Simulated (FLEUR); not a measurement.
```yaml
crystal:
  lattice:
    - [3.25817, 0.00000, 0.00000]
    - [-1.62909, 2.82166, 0.00000]
    - [0.00000, 0.00000, 5.69937]
  atoms:
    - { symbol: Ta, position: [0.00000, 0.00000, 0.00000] }
    - { symbol: S, position: [0.66667, 0.33333, 0.75000] }
    - { symbol: S, position: [0.33333, 0.66667, 0.25000] }
```

Space group P-3m1.

Level of theory: FLEUR Kohn-Sham DFT of a periodic cell, PBE with D3, spin-orbit coupling, all-electron (FLEUR MaX-R8.1 (patched build s14)).

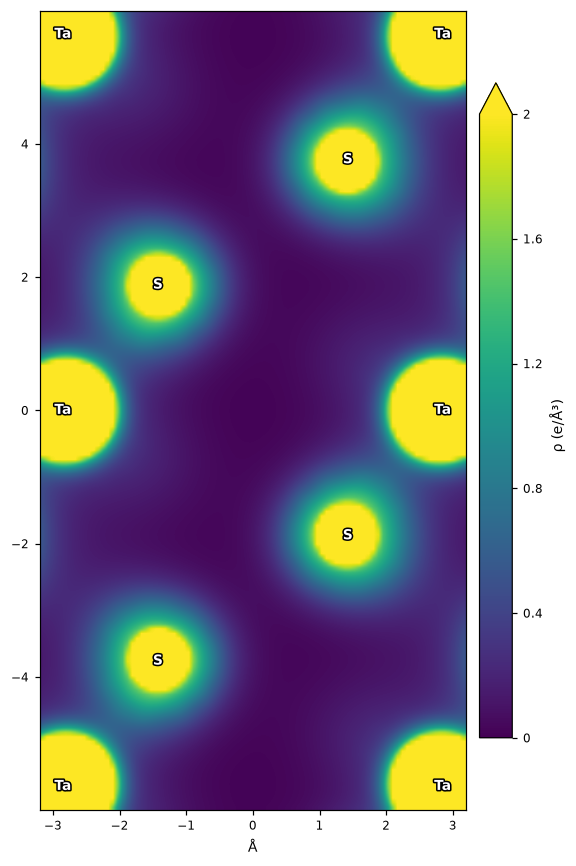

TaS$_{2}$. Electron density on the (110) plane of the conventional cell.

The calculation treats all electrons.

Q: Read the bonding off the picture.

A: The section cuts through Ta and S sites. Ta–S (2.36 Å): ρ is about 0.64 e/Å³ halfway. Between the atoms the lowest density in this plane is 0.02 e/Å³.

Run time: the PBE+D3 single point with spin-orbit coupling behind this (3 atoms in its input) took 4 min of wall time on one thread of AMD EPYC 9R14 (Zen 4). Command: `inpgen -f crystal.txt -profile fastHighL; fleur`. The host was shared, so the time is rough.
